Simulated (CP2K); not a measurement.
# Pb: 6 runs along one coordinate

System: Pb (Fm-3m, 1 atom in the cell).
Method: Kohn-Sham DFT of a periodic cell, PBEsol, GTH-PBE with UZH-TZVP basis, no spin polarisation (CP2K 2026.2).

The 6 runs differ only in the geometry, by an even scaling of the cell at fixed fractional positions. The structure derives from an entry of the Crystallography Open Database.

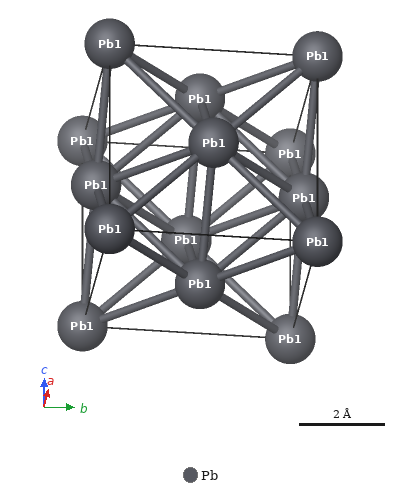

Figure 1. The structure of run 4 (ball-and-stick view of the cell 4 times as large as that of the calculation, set on its symmetry axes, seen at an oblique angle; atoms are numbered from 1 in the order of the input). An atom can appear more than once, as a periodic image.

## Input of run 4
```
&GLOBAL
  PROJECT pb_eos
  RUN_TYPE ENERGY_FORCE
  PRINT_LEVEL LOW
&END GLOBAL
&FORCE_EVAL
  METHOD QS
  STRESS_TENSOR ANALYTICAL
  &DFT
    BASIS_SET_FILE_NAME BASIS_MOLOPT_UZH
    POTENTIAL_FILE_NAME POTENTIAL_UZH
    WFN_RESTART_FILE_NAME previous-RESTART.kp
    &MGRID
      CUTOFF 450
      REL_CUTOFF 60
      NGRIDS 5
    &END MGRID
    &QS
      METHOD GPW
      EPS_DEFAULT 1.0E-10
    &END QS
    &KPOINTS
      SCHEME MONKHORST-PACK 9 9 9
      GAMMA_CENTERED T
      SYMMETRY T
      SYMMETRY_BACKEND SPGLIB
    &END KPOINTS
    &SCF
      SCF_GUESS RESTART
      EPS_SCF 1.0E-6
      MAX_SCF 100
      ADDED_MOS 8
      CHOLESKY OFF
      EPS_EIGVAL 1.0E-7
      &DIAGONALIZATION ON
        ALGORITHM STANDARD
      &END DIAGONALIZATION
      &MIXING ON
        METHOD BROYDEN_MIXING
        ALPHA 0.4
        BETA 1.5
        NBUFFER 8
      &END MIXING
      &SMEAR ON
        METHOD FERMI_DIRAC
        ELECTRONIC_TEMPERATURE [K] 580.226
      &END SMEAR
    &END SCF
    &XC
      &XC_FUNCTIONAL
        &GGA_X_PBE_SOL
        &END GGA_X_PBE_SOL
        &GGA_C_PBE_SOL
        &END GGA_C_PBE_SOL
      &END XC_FUNCTIONAL
    &END XC
    &PRINT
      &KPOINTS ON
      &END KPOINTS
      &MULLIKEN ON
      &END MULLIKEN
      &MO ON
        ENERGIES T
        OCCUPATION_NUMBERS T
        &EACH
          QS_SCF 0
        &END EACH
        ADD_LAST NUMERIC
      &END MO
    &END PRINT
  &END DFT
  &SUBSYS
    &CELL
      A 3.5233877045 0.0000000000 0.0000000000
      B 1.7616938523 3.0513432595 0.0000000000
      C 1.7616938523 1.0171144199 2.8768340140
      PERIODIC XYZ
    &END CELL
    &COORD
      SCALED
      Pb  0.0000000000 0.0000000000 0.0000000000
    &END COORD
    &KIND Pb
      BASIS_SET TZVP-MOLOPT-PBE-GTH-q4
      POTENTIAL GTH-PBE-q4
    &END KIND
    &PRINT
      &ATOMIC_COORDINATES ON
      &END ATOMIC_COORDINATES
      &CELL ON
      &END CELL
      &SYMMETRY ON
      &END SYMMETRY
    &END PRINT
  &END SUBSYS
  &PRINT
    &FORCES ON
    &END FORCES
    &STRESS_TENSOR ON
    &END STRESS_TENSOR
  &END PRINT
&END FORCE_EVAL
```

Command:
```bash
OMP_NUM_THREADS=1 cp2k.psmp -i pb_eos.inp -o pb_eos.out
```

Run 2 differs from it as follows:
```diff
-      A 3.5233877045 0.0000000000 0.0000000000
-      B 1.7616938523 3.0513432595 0.0000000000
-      C 1.7616938523 1.0171144199 2.8768340140
+      A 3.4529009595 0.0000000000 0.0000000000
+      B 1.7264504798 2.9902999478 0.0000000000
+      C 1.7264504798 0.9967666493 2.8192818278
```

## Results, with one run withheld

| run | volume per atom (Å³) | free energy per atom, from the lowest run given (meV) | pressure (GPa) |
| --- | --- | --- | --- |
| 1 | 28.503 | 60.56 | 6.49 |
| 2 | 29.110 | ? | ? |
| 3 | 29.716 | 22.39 | 3.69 |
| 4 | 30.929 | 3.41 | 1.40 |
| 5 | 31.535 | 0.00 | 0.42 |
| 6 | 32.142 | 0.11 | −0.46 |

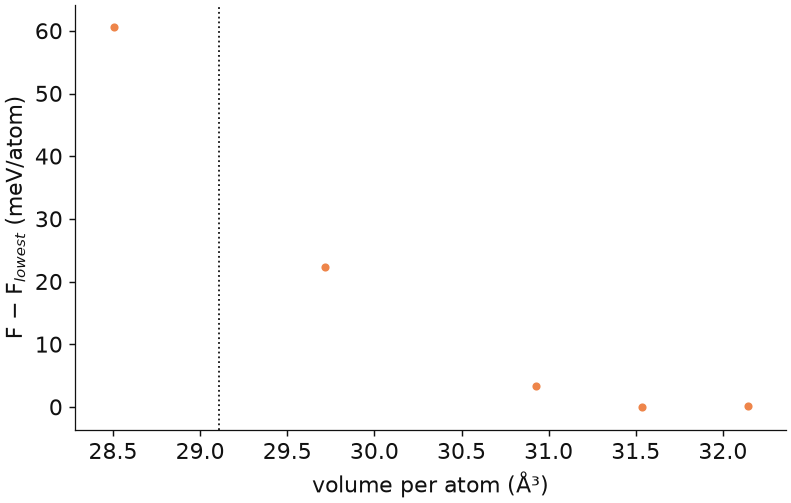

Figure 2. Free energy per atom of the runs given; the dotted line marks run 2.

What should run 2 give?

A cubic polynomial in V^(−2/3) (the Birch–Murnaghan form), fitted to the 5 runs given, misses them by under 0.01 meV per atom. With x = V^(−2/3) − 0.10240 Å⁻², it reads F = 7.9323 + 5932 x + 1.0633e+06 x² + 1.2939e+06 x³ (meV per atom). At run 2 it gives 38.81 meV per atom, and the run itself gives 38.83. The slope of the fit gives a pressure −dF/dV of 5.02 GPa there, and the run prints 5.02 GPa. The fit has its minimum at 31.815 Å³ per atom, where V d²F/dV² gives 46.7 GPa: the bulk modulus at this level, since symmetry fixes the shape and the positions.

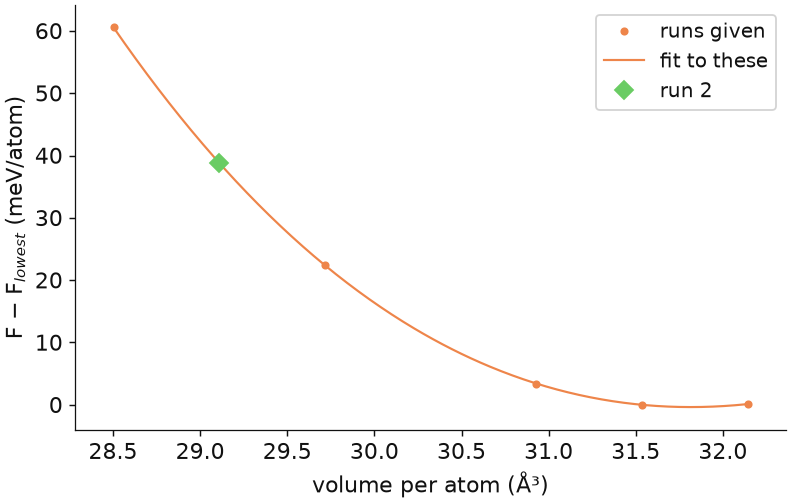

Figure 3. The fit and the withheld run.

## Some lines of the output (run 2)
```
[...]
  Fermi energy:                                                 0.17779759038141
  Total energy:                                                -3.53140398563137
  Total energy (extrapolated to T->0):                         -3.53132059561933
 MO| E(Fermi):            0.177798 a.u.          4.838118 eV
 MO| Band gap:            0.396452 a.u.         10.787995 eV
 MO| Band gap:            0.298404 a.u.          8.119981 eV
 MO| Band gap:            0.197511 a.u.          5.374537 eV
 MO| Band gap:            0.156249 a.u.          4.251752 eV
 MO| Band gap:            0.075917 a.u.          2.065806 eV
 MO| Band gap:            0.177141 a.u.          4.820259 eV
 MO| Band gap:            0.314374 a.u.          8.554546 eV
 MO| Band gap:            0.234089 a.u.          6.369887 eV
 MO| Band gap:            0.134581 a.u.          3.662138 eV
 MO| Band gap:            0.058667 a.u.          1.596398 eV
```

Notes: Spin–orbit coupling is left out, which matters for Pb.

Time and hardware: 6 timed runs behind this (PBEsol single point) took 14 to 17 s of wall time each (median 15 s), on one thread of Intel Xeon Platinum 8259CL (Skylake/Cascade Lake). The hosts were shared with other jobs, which can slow a run.
